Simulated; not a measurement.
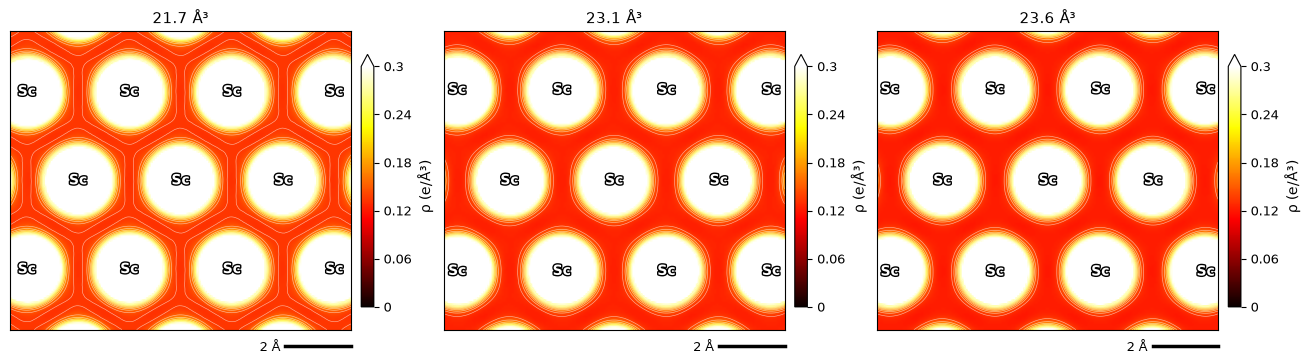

Sc. The valence electron density of cells scaled evenly to different volumes (given per atom above each panel), on the (010) plane of each (indices in the axes of the cell below), at one length scale and on one colour scale.

Theory: Kohn-Sham DFT of a periodic cell, PBE, built-in PAW.

The density is the valence pseudo-density of a PAW calculation; it isn't the true density close to the nuclei.

The largest cell:

```
Sc
1.0
     0.00000    2.28974    2.28974
     2.28974    0.00000    2.28974
     2.28974    2.28974    0.00000
Sc
1
Direct
  0.00000 0.00000 0.00000
```

| volume (Å³/atom) | Sc–Sc contact in the plane (Å) | ρ at its midpoint (e/Å³) | pressure (GPa) | 
| --- | --- | --- | --- |
| 21.70 | 3.131 | 0.132 | 8.1 | 
| 22.62 | 3.175 | ? | ? | 
| 23.09 | 3.196 | 0.123 | 3.8 | 
| 23.55 | 3.217 | 0.120 | 2.6 | 
| 24.01 | 3.238 | 0.118 | 1.5 | 

Estimate the missing row, and compare with the calculation.

Answer. Over the known rows ln ρ falls by 1.07 per Å of Sc–Sc distance (a least-squares line), which gives 0.126 e/Å³ at 3.175 Å; the calculation gives 0.126 e/Å³. For the pressure, a straight line in volume between the neighbouring rows gives 5.3 GPa; the calculation gives 5.1.

Time and hardware: 5 timed runs behind this (PBE single point) took 0.94 to 1.1 s of wall time each (median 1.1 s), on one thread of Intel Xeon at 2.3 GHz. Launch command: `dft run input.yaml --threads 1 --pin off --max-ram 3584MiB --backend cpu --events-out ev --progress --plain --runs-dir out`. The hosts were shared, so the times are rough. The program was a development build.
